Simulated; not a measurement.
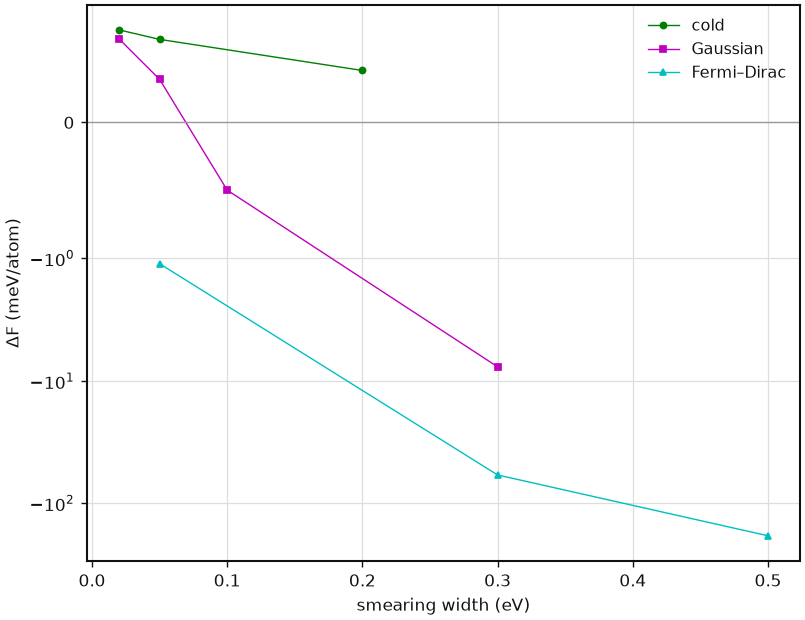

Free energy against smearing width for several smearing schemes.
Ti₅Al₂C₃ (R-3m, 10 atoms in the cell); DFT PBE, scalar-relativistic, plane waves, PAW; cutoff 420 eV, 12×12×12 k-mesh.
ΔF is counted from the tetrahedron result.

Question: Which schemes tolerate a large width?

Answer: Cold smearing: within 1 meV/atom of zero at 0.2 eV. Gaussian smearing: −7.7 meV/atom at 0.3 eV. Fermi–Dirac smearing: −180 meV/atom at 0.5 eV. Plain smearing lowers the free energy by a term of second order in the width; Methfessel–Paxton and cold smearing are built to cancel that term.

Time and hardware: 11 timed runs behind this (PBE single point) took 37 to 98 s of wall time each (median 41 s), on 2 threads of Arm Neoverse N1 or Intel Xeon at 2.7 GHz. Shared hosts; development build.
